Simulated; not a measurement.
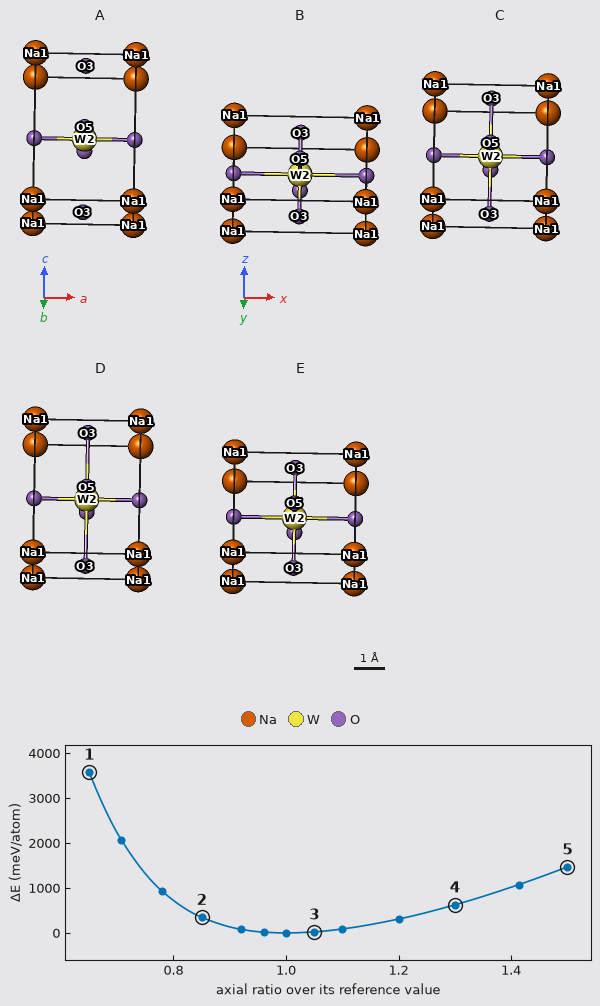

A scan of solid NaWO3 (Pm-3m): the ratio of the cell's length along z to its lengths across, counted as 1 for the reference, is changed at fixed volume (a tetragonal or Bain path), with the atoms kept at their fractional coordinates. x, y and z are the Cartesian axes of the input. The frames are shuffled; the numbered points of the plot belong to them. A ball-and-stick model of the cell of the calculation, seen along the b axis, with a slight tilt.

Level of theory: DFT PBEsol, scalar-relativistic, plane waves, PAW. Settings: plane-wave cutoff 420 eV; k-point mesh 14 × 14 × 14; occupations gaussian; smearing width 0.15 eV; no spin polarisation. Energies (free energies at the smearing named) are counted from the cell as listed in its source, which wasn't relaxed.

> Which frame belongs to which numbered point?

Point 1 is frame B (the relative ratio 0.65, 3580 meV/atom); 2 is frame E (the relative ratio 0.85, 349 meV/atom); 3 is frame C (the relative ratio 1.05, 24 meV/atom); 4 is frame D (the relative ratio 1.30, 626 meV/atom); 5 is frame A (the relative ratio 1.50, 1471 meV/atom). The lowest computed point lies at the relative ratio 1.00 (0 meV/atom). At the ends of the scan the energy is 3580 meV/atom (0.65) and 1471 meV/atom (1.50). The unrelaxed reference is under a pressure of 4.6 GPa. The distortion takes the space group from Pm-3m to P4/mmm. At the relative ratio 1.50 the cell of the drawing goes a 3.850 → 3.363 Å, b 3.850 → 3.363 Å, c 3.850 → 5.045 Å.

Limits of the set-up: an odd number of electrons was run without spin polarisation, which fails if the electron would localise.

Cost: 13 of the runs behind this (PBEsol single point; inputs of 5 atoms) took 8.4 to 32 s of wall time each (median 22 s), on one thread of Arm Neoverse V1. Launch command: `dft run input.yaml --threads 1 --pin off --max-ram 2560MiB --backend cpu --events-out ev --progress --plain --runs-dir out`. The hosts were shared with other jobs. The program was a development build.
